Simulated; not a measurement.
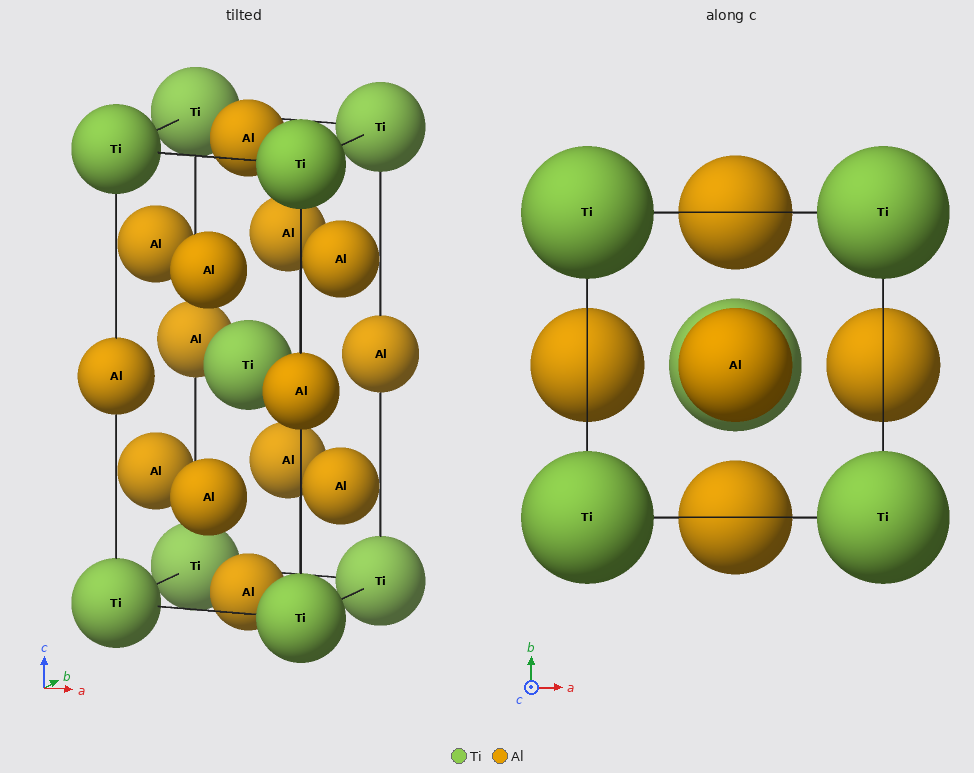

An orthographic spheres-only view of the structure, slightly off an axis and along the c axis. The parallelepiped is the conventional unit cell.

TiAl₃, space group Immm (No. 71), a = 3.70 Å, b = 3.82 Å, c = 8.55 Å, α = 90.00°, β = 90.00°, γ = 90.00°.

Run with an electronic-structure code, DFT PBEsol, scalar-relativistic, plane waves, PAW and these settings: plane-wave cutoff 420 eV, k-points about 0.13 Å⁻¹ apart, Gaussian smearing of 0.15 eV, no spin polarisation.

**What does the calculation say: metal or gapped?**

No gap: in this calculation bands cross the Fermi level.

**What is the computed pressure?**

The computed pressure is 3.7 GPa (compressed: it would expand). The stress isn't hydrostatic: its largest component is 6.4 GPa in size.

Origin of the cell: a structure listed in the Materials Project. The cell was then strained or its atoms displaced on purpose. The program was used for an electronic-structure calculation on it.

The PBEsol single point behind this (4 atoms in its input) took 24 s on one thread of Intel Xeon 6975P-C (Granite Rapids), with a peak memory of 0.95 GiB. The host was shared with other jobs. The program was a development build.
